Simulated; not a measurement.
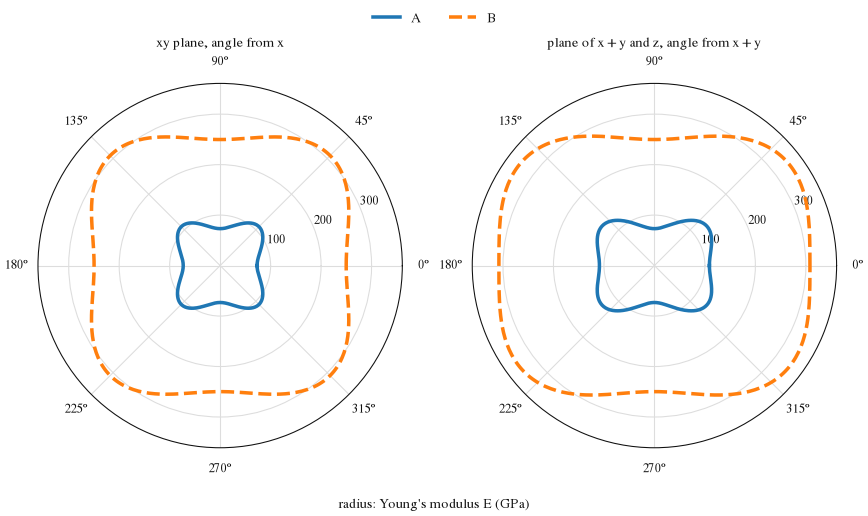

The figure compares two calculations of the directional Young's modulus. The first is for BAs, space group F-43m (No. 216).

Cell as given: a = 3.378 Å, b = 3.378 Å, c = 3.378 Å, α = 60.00°, β = 60.00°, γ = 60.00°; 2 atoms.

How it was computed, with an electronic-structure code: plane-wave DFT, no spin polarisation; elastic constants in Voigt order on the axes of the given cell. Level: PBE.

k mesh 7×7×7; occupations fixed; potentials built-in PAW; wave cutoff 420 eV; density cutoff 1680 eV; program settings xc grid level 2, xc grid task forces.

In the second, B is replaced by Al on all its sites, which gives AlAs in the same structure (cell of 22.67 Å³/atom against 13.63).

Which of A and B is the second calculation, and what did the change do?

Answer. A. The bulk modulus falls from 142.8 to 78.4 GPa (−45 %), the shear modulus falls from 129.4 to 40.6 GPa (−69 %), the least Young's modulus over all directions falls from 249.7 to 73.1 GPa (−71 %) and the largest falls from 334.2 to 130.1 GPa (−61 %).

Time and hardware: of two timed runs behind this (PBE elastic-constant; inputs of 2 atoms), the shorter needed 13 s of wall time and the longer 54 s, on 2 threads of Intel Xeon at 2.5 GHz (Skylake/Cascade Lake) or Intel Xeon at 2.7 GHz. The hosts were shared, and the program was a development build.
